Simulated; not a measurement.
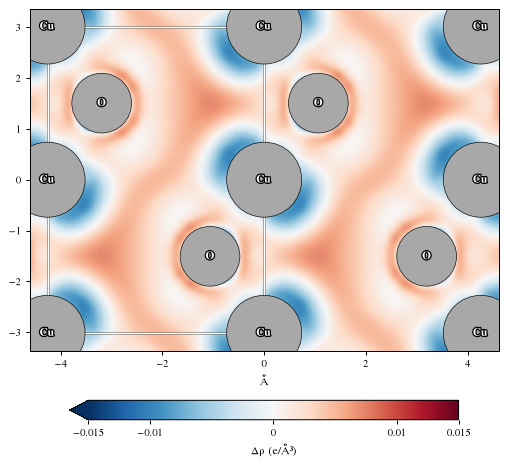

Cu$_{2}$O. Difference of the valence pseudo-densities of two functionals at the same geometry, on the (011) plane of the calculation cell: REVPBE less BLYP.

Both computed with an electronic-structure code (plane waves, PAW), on the same k-point mesh. Grey discs cover the atomic cores.

```yaml
crystal:
  lattice:
    - [4.26000, 0.00000, 0.00000]
    - [0.00000, 4.26000, 0.00000]
    - [0.00000, 0.00000, 4.26000]
  atoms:
    - { symbol: Cu, position: [0.75000, 0.25000, 0.75000] }
    - { symbol: Cu, position: [0.75000, 0.75000, 0.25000] }
    - { symbol: Cu, position: [0.25000, 0.75000, 0.75000] }
    - { symbol: Cu, position: [0.25000, 0.25000, 0.25000] }
    - { symbol: O, position: [0.50000, 0.50000, 0.50000] }
    - { symbol: O, position: [0.00000, 0.00000, 0.00000] }
```

> What does the difference map show?

Against BLYP, REVPBE gives more density around O (+0.005 e/Å³ on average at 0.7 Å from the nucleus) and more density in the space between the atoms (+0.004 e/Å³ on average).

Wall time of the runs with 6 atoms in the input: BLYP+D3(BJ) cell relaxation, 14 s; revPBE band structure, 15 s. They ran on 2 threads of Intel Xeon at 2.5 GHz (Skylake/Cascade Lake). This isn't a like-for-like benchmark. The hosts were shared, so the times are rough. The program was a development build.
